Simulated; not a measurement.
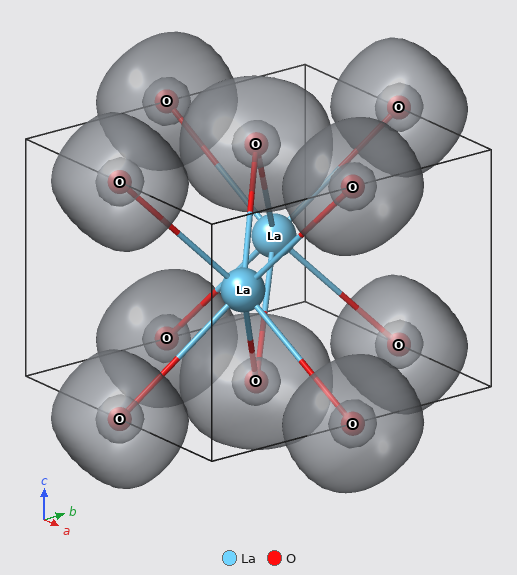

Figure. La$_{2}$O$_{3}$. Isosurface of the ELF at 0.65 (grey), seen slightly off an axis. Only the valence region is drawn (cores and ρ < 0.01 e/Å³ removed). Sticks mark near contacts.

Space group P321; a cell that goes back to a database of computed crystals (as listed there, or changed since), not necessarily the ambient phase; computed pressure about −5 GPa in this cell.

Computed with Kohn-Sham DFT of a periodic cell, LDA, built-in PAW.

Core electrons are frozen (PAW), and the valence fields are smoothed inside the atomic spheres.

What do the ELF domains correspond to?

At this value the surface marks out three regions wrapped around O (the valence shell of each), counted in one cell of 5 atoms. Any copies at cell faces, edges or corners count once.

Values along some short contacts:
La–O (2.46 Å): the ELF is about 0.25 at the midpoint (a largely ionic contact).

Does the calculation make it a metal, or give it a gap?

It is gapped, with a Kohn–Sham gap of 1.5 eV on the k-point mesh (the band edges may lie off the mesh, which would make the gap smaller).

Timing: a run of the LDA band structure behind this (5 atoms in its input) took 30 s of wall time on one thread of Intel Xeon at 2.3 GHz, with a peak memory of 0.54 GiB. Command: `dft run input.yaml --threads 1 --pin off --max-ram 3584MiB --backend cpu --events-out ev --progress --plain --runs-dir out`. The host was shared, and the program was a development build.
